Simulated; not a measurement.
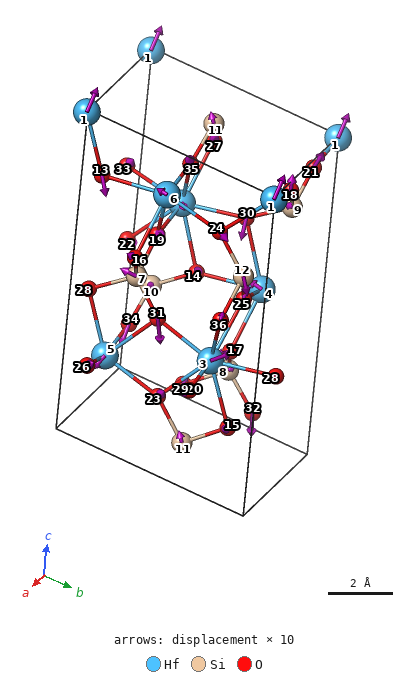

This is a relaxation of a crystal of HfSiO4 (set up in P1). The starting structure is drawn; purple arrows show the displacements, 10 times their true length.

A ball-and-stick model of the cell of the calculation, seen slightly off an axis.

Level of theory: DFT PBE, scalar-relativistic, plane waves, PAW. Set-up: plane-wave cutoff 420 eV; k-point mesh 2 × 2 × 2; occupations gaussian; smearing width 0.02 eV; no spin polarisation; atoms relaxed in a fixed cell; force threshold 0.03 eV/Å; at most 25 steps.

> What did the optimiser do to the structure, and how much energy did it gain?

The energy falls by 48.3 meV per atom in 2 accepted moves (3 points after the start). The largest force component goes from 5.1 to 0.029 eV/Å. 1 step only repeated the SCF at the same geometry. An O atom moves most: 0.10 Å along [−1 0 −1]. By element the largest moves are O 0.10 Å, Hf 0.09 Å, Si 0.07 Å. The lattice vectors keep their values. Among the contacts that change: O–Si 1.505 → 1.639 Å, Hf–O 2.147 → 2.275 Å, Hf–O 2.383 → 2.276 Å, Hf–O 2.184 → 2.278 Å. Bond angles that change, for instance: Hf–O–Si 156.3° → 149.6°, Hf–O–Hf 105.0° → 111.3°, Hf–O–Si 143.4° → 149.6°. The space group (tolerance 0.01 Å) goes from P1 (No. 1) to I4_1/amd (No. 141).

Timing: the PBE relaxation behind this (36 atoms in its input) took 26 s of wall time on 8 threads of Arm Neoverse V2, with a peak memory of 2.7 GiB. Launch command: `dft run input.yaml --threads 8 --pin off --max-ram 16384MiB --backend cpu --events-out ev --progress --plain --runs-dir out`. The host was shared, and the program was a development build.
